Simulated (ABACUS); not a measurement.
**Run report: Ge, geometry relaxation (part 2 of 2)**

Continued. System: Ge (I4₁/amd, 2 atoms in the cell). Method: Kohn-Sham DFT of a periodic cell, RPBE, PseudoDojo NC SR 0.5 PBE standard, no spin polarisation (ABACUS 3.10.1); cutoff 1074.85 eV, 9×9×9 k-mesh, fermi-dirac of 0.05 eV. The structure derives from a Materials Project entry.

Geometry of the input (Å; fractional positions):
```
-2.5745  2.5745  1.3974
2.5745  -2.5745  1.3974
2.5745  2.5745  -1.3974
Ge 0.5000  0.5000  0.0000
Ge 0.2500  0.7500  0.5000
```

## Output, continued
```
 PW ALGORITHM --------------- ION=   1  ELEC=   1--------------------------------
 Notice: Threshold on eigenvalues was too large.
 hsover_error=0.28 > DRHO=0.00739289
 Origin diag ethr = 0.01
 New diag ethr = 2.64032e-05

 Density error is 0.00691633017507
                          Error Threshold = 2.64031871908e-05
----------------------------------------------------------
     Energy           Rydberg                 eV
----------------------------------------------------------
 E_KohnSham     -357.4957550327      -4863.9792792566
 E_Harris       -358.3293656978      -4875.3211342160
 E_Fermi        0.8383729926         11.4066497488
----------------------------------------------------------

 PW ALGORITHM --------------- ION=   1  ELEC=   2--------------------------------

 Density error is 0.000680271501741
                          Error Threshold = 2.47011791967e-05
----------------------------------------------------------
     Energy           Rydberg                 eV
----------------------------------------------------------
 E_KohnSham     -357.4963610754      -4863.9875248903
 E_Harris       -357.6114539442      -4865.5534437061
 E_Fermi        0.8340682946         11.3480813278
----------------------------------------------------------

 PW ALGORITHM --------------- ION=   1  ELEC=   3--------------------------------

 Density error is 2.19272759433e-05
                          Error Threshold = 2.42954107765e-06
----------------------------------------------------------
     Energy           Rydberg                 eV
----------------------------------------------------------
 E_KohnSham     -357.4964250743      -4863.9883956402
 E_Harris       -357.4713195699      -4863.6468177291
 E_Fermi        0.8332545802         11.3370101747
----------------------------------------------------------

 PW ALGORITHM --------------- ION=   1  ELEC=   4--------------------------------

 Density error is 1.41027399989e-07
                          Error Threshold = 7.83116997974e-08
----------------------------------------------------------
     Energy           Rydberg                 eV
----------------------------------------------------------
 E_KohnSham     -357.4964279816      -4863.9884351963
 E_Harris       -357.4943416174      -4863.9600487558
 E_Fermi        0.8334159260         11.3392053980
----------------------------------------------------------

 PW ALGORITHM --------------- ION=   1  ELEC=   5--------------------------------

 Density error is 9.57063474264e-09
                          Error Threshold = 5.03669285676e-10
----------------------------------------------------------
     Energy           Rydberg                 eV
----------------------------------------------------------
 E_KohnSham     -357.4964280410      -4863.9884360040
 E_KS(sigma->0) -357.4961847331      -4863.9851256305
 E_Harris       -357.4957186503      -4863.9787842493
 E_band         -16.1091213530       -219.1758401746
 E_one_elec     -144.8241854193      -1970.4341299114
 E_Hartree      93.4465435669        1271.4054509145
 E_xc           -87.5229604015       -1190.8109672894
 E_Ewald        -218.5953391712      -2974.1421689708
 E_entropy(-TS) -0.0004866158        -0.0066207470
 E_descf        0.0000000000         0.0000000000
 E_exx          0.0000000000         0.0000000000
 E_Fermi        0.8334393369         11.3395239187
----------------------------------------------------------

 charge density convergence is achieved
 final etot is -4863.988436 eV
 EFERMI = 11.339523919 eV

 STATE ENERGY(eV) AND OCCUPATIONS    NSPIN == 1
 1/19 kpoint (Cartesian) = 0.0000 0.0000 0.0000 (3175 pws)
       1       -13.5419     0.00274348
       2       -13.5069     0.00274348
       3       -13.4829     0.00274348
       4       -13.4795     0.00274348
       5       -13.4048     0.00274348
       6       -13.4048     0.00274348
       7       -13.3993     0.00274348
       8       -13.3993     0.00274348
       9       -13.3463     0.00274348
      10       -13.2874     0.00274348
      11       -1.33862     0.00274348
      12        7.22278     0.00274348
      13        9.22929     0.00274348
      14        9.22929     0.00274348
      15        14.7266    1.04401e-32
      16        18.5828    3.33964e-66
      17        18.5828    3.33964e-66
      18        18.8208    2.86030e-68

 2/19 kpoint (Cartesian) = 0.021114 0.0000 -0.038552 (3194 pws)
       1       -13.5382      0.0219479
       2       -13.4950      0.0219479
       3       -13.4782      0.0219479
       4       -13.4656      0.0219479
       5       -13.4132      0.0219479
       6       -13.4108      0.0219479
       7       -13.4007      0.0219479
       8       -13.4000      0.0219479
       9       -13.3486      0.0219479
      10       -13.2916      0.0219479
      11       -1.05706      0.0219479
      12        6.91849      0.0219479
      13        9.22513      0.0219479
      14        10.0481      0.0219479
      15        15.2555    2.12488e-36
      16        16.5821    6.38145e-48
      17        17.0451    6.07085e-52
      18        17.9791    4.68525e-60

 3/19 kpoint (Cartesian) = 0.042227 0.0000 -0.077104 (3194 pws)
       1       -13.5276      0.0219479
       2       -13.4697      0.0219479
       3       -13.4666      0.0219479
       4       -13.4447      0.0219479
       5       -13.4291      0.0219479
       6       -13.4089      0.0219479
       7       -13.4088      0.0219479
       8       -13.4014      0.0219479
       9       -13.3549      0.0219479
      10       -13.3022      0.0219479
      11      -0.216063      0.0219479
      12        6.64675      0.0219479
      13        9.31426      0.0219479
      14        11.7000    1.62056e-05
      15        13.1524    3.93164e-18
      16        14.2968    4.51333e-28
      17        16.4502    8.91768e-47
      18        16.6664    1.18127e-48

 4/19 kpoint (Cartesian) = 0.063341 0.0000 -0.11566 (3191 pws)
       1       -13.5160      0.0219479
       2       -13.4604      0.0219479
       3       -13.4567      0.0219479
       4       -13.4518      0.0219479
       5       -13.4365      0.0219479
       6       -13.4198      0.0219479
       7       -13.3910      0.0219479
       8       -13.3705      0.0219479
       9       -13.3640      0.0219479
      10       -13.3151      0.0219479
      11        1.16048      0.0219479
      12        6.61661      0.0219479
      13        9.61393      0.0219479
      14        9.85113      0.0219479
      15        11.6552    3.97259e-05
      16        14.0856    3.08221e-26
      17        15.2953    9.59729e-37
      18        15.8333    2.03848e-41

 5/19 kpoint (Cartesian) = 0.084455 0.0000 -0.15421 (3196 pws)
       1       -13.5082      0.0219479
       2       -13.4718      0.0219479
       3       -13.4669      0.0219479
       4       -13.4477      0.0219479
       5       -13.4283      0.0219479
       6       -13.4273      0.0219479
       7       -13.3722      0.0219479
       8       -13.3631      0.0219479
       9       -13.3509      0.0219479
      10       -13.3246      0.0219479
      11        2.91105      0.0219479
      12        5.72966      0.0219479
      13        8.59252      0.0219479
      14        9.91303      0.0219479
      15        10.0007      0.0219479
      16        14.0437    7.13154e-26
      17        14.7211    9.32065e-32
      18        16.3372    8.55512e-46

 6/19 kpoint (Cartesian) = -0.021114 -0.021114 0.077104 (3196 pws)
       1       -13.5313      0.0219479
       2       -13.4698      0.0219479
       3       -13.4675      0.0219479
       4       -13.4381      0.0219479
       5       -13.4261      0.0219479
       6       -13.4197      0.0219479
       7       -13.4106      0.0219479
       8       -13.4013      0.0219479
       9       -13.3522      0.0219479
      10       -13.2978      0.0219479
      11      -0.344463      0.0219479
      12        7.05353      0.0219479
      13        10.0635      0.0219479
      14        10.6186      0.0219479
      15        13.7238    4.28443e-23
      16        13.9089    1.05744e-24
      17        16.1153    7.23240e-44
      18        17.2283    1.55652e-53

[... levels at 13 further k points ...]

------------------------------------------------------------------------------------------
 TOTAL-FORCE (eV/Angstrom)
------------------------------------------------------------------------------------------
                       Ge1         0.0000000000         0.0000000000         0.0000000000
                       Ge2         0.0000000000         0.0000000000         0.0000000000
------------------------------------------------------------------------------------------

----------------------------------------------------------------
 TOTAL-STRESS (KBAR)
----------------------------------------------------------------
        -0.2171090930         0.0000000000         0.0000000000
         0.0000000000        -0.2171090930        -0.0000000000
        -0.0000000000        -0.0000000000        -0.3127481488
----------------------------------------------------------------
 TOTAL-PRESSURE: -0.248989 KBAR

 --------------------------------------------
 !FINAL_ETOT_IS -4863.9884360040114188 eV
 --------------------------------------------
```

## File opt.log
```
      Step          Energy          fmax
BFGS:    0    -4863.943096        0.643332
BFGS:    1    -4863.958360        0.530421
BFGS:    2    -4863.987782        0.098089
BFGS:    3    -4863.988104        0.053010
BFGS:    4    -4863.988173        0.039326
BFGS:    5    -4863.988336        0.028805
BFGS:    6    -4863.988414        0.015248
BFGS:    7    -4863.988436        0.003895
```

## Trajectory as extended XYZ (Å, eV, eV/Å), 8 frames, from step=0 to step=7
```
2
Lattice="-2.5745 2.5745 1.3974 2.5745 -2.5745 1.3974 2.5745 2.5745 -1.3974" Properties=species:S:1:pos:R:3:forces:R:3 step=0 energy=-4863.94310 pressure_GPa=5.43
Ge    0.0000    0.0000    1.3974    0.0000   0.0000   0.0000
Ge    2.5745    0.0000    0.6987    0.0000   0.0000   0.0000
2
Lattice="-2.5859 2.5859 1.4038 2.5859 -2.5859 1.4038 2.5859 2.5859 -1.4038" Properties=species:S:1:pos:R:3:forces:R:3 step=1 energy=-4863.95836 pressure_GPa=4.30
Ge    0.0000    0.0000    1.4038    0.0000   0.0000   0.0000
Ge    2.5859    0.0000    0.7019    0.0000   0.0000   0.0000
2
Lattice="-2.6321 2.6321 1.4310 2.6321 -2.6321 1.4310 2.6321 2.6321 -1.4310" Properties=species:S:1:pos:R:3:forces:R:3 step=2 energy=-4863.98778 pressure_GPa=0.35
Ge    0.0000    0.0000    1.4310    0.0000   0.0000   0.0000
Ge    2.6321    0.0000    0.7155    0.0000   0.0000   0.0000
2
Lattice="-2.6361 2.6361 1.4343 2.6361 -2.6361 1.4343 2.6361 2.6361 -1.4343" Properties=species:S:1:pos:R:3:forces:R:3 step=3 energy=-4863.98810 pressure_GPa=0.01
Ge    0.0000    0.0000    1.4343    0.0000   0.0000   0.0000
Ge    2.6361    0.0000    0.7171    0.0000   0.0000   0.0000
2
Lattice="-2.6364 2.6364 1.4355 2.6364 -2.6364 1.4355 2.6364 2.6364 -1.4355" Properties=species:S:1:pos:R:3:forces:R:3 step=4 energy=-4863.98817 pressure_GPa=-0.05
Ge    0.0000    0.0000    1.4355    0.0000   0.0000   0.0000
Ge    2.6364    0.0000    0.7178    0.0000   0.0000   0.0000
2
Lattice="-2.6352 2.6352 1.4390 2.6352 -2.6352 1.4390 2.6352 2.6352 -1.4390" Properties=species:S:1:pos:R:3:forces:R:3 step=5 energy=-4863.98834 pressure_GPa=-0.14
Ge    0.0000    0.0000    1.4390    0.0000   0.0000   0.0000
Ge    2.6352    0.0000    0.7195    0.0000   0.0000   0.0000
2
Lattice="-2.6329 2.6329 1.4409 2.6329 -2.6329 1.4409 2.6329 2.6329 -1.4409" Properties=species:S:1:pos:R:3:forces:R:3 step=6 energy=-4863.98841 pressure_GPa=-0.10
Ge    0.0000    0.0000    1.4409    0.0000   0.0000   0.0000
Ge    2.6329    0.0000    0.7204    0.0000   0.0000   0.0000
2
Lattice="-2.6313 2.6313 1.4410 2.6313 -2.6313 1.4410 2.6313 2.6313 -1.4410" Properties=species:S:1:pos:R:3:forces:R:3 step=7 energy=-4863.98844 pressure_GPa=-0.02
Ge    0.0000    0.0000    1.4410    0.0000   0.0000   0.0000
Ge    2.6313    0.0000    0.7205    0.0000   0.0000   0.0000
```

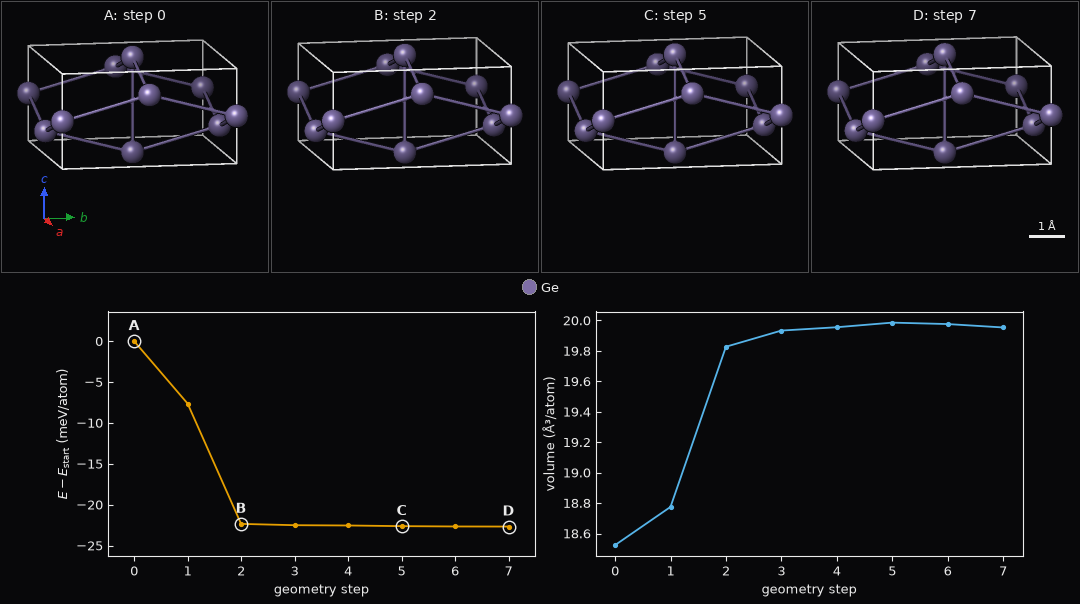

Frames of the relaxation (ball-and-stick view of the cell 2 times as large as that of the calculation, set on its symmetry axes, seen slightly off an axis) above the curves, on which the letters mark them (steps are counted from 0).

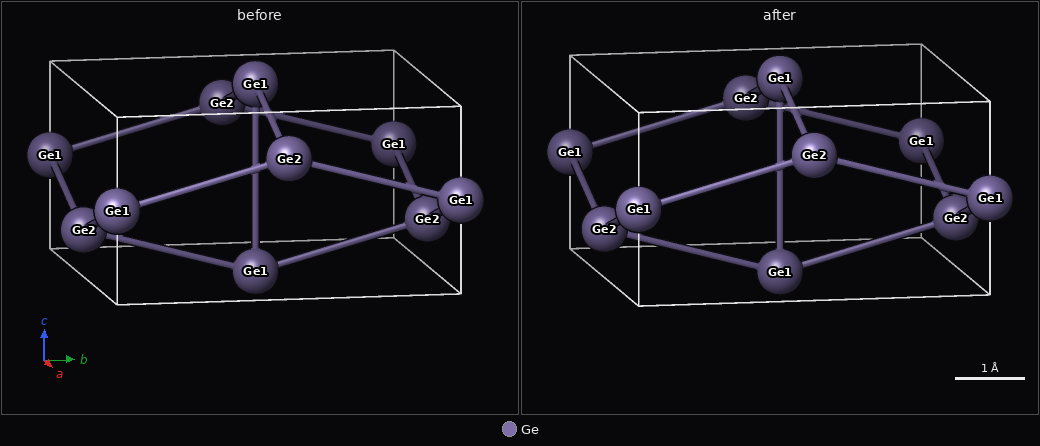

Before (left) and after (right) the relaxation, at one scale (ball-and-stick view of the cell 2 times as large as that of the calculation, set on its symmetry axes, seen slightly off an axis). The energy falls by 22.7 meV per atom in 7 geometry steps. All forces vanish by symmetry, so only the cell relaxes. The pressure goes from 5.43 to −0.02 GPa. No atom moves by more than 0.005 Å relative to the cell. The volume changes by +7.7 %, with a = b 5.149 → 5.263 Å (+2.2 %), c 2.795 → 2.882 Å (+3.1 %). Among the contacts that change: Ge1–Ge1 2.795 → 2.882 Å, Ge1–Ge2 2.668 → 2.728 Å. The space group stays I4_1/amd (No. 141). (Atoms are counted from 1 in the order of the input.)
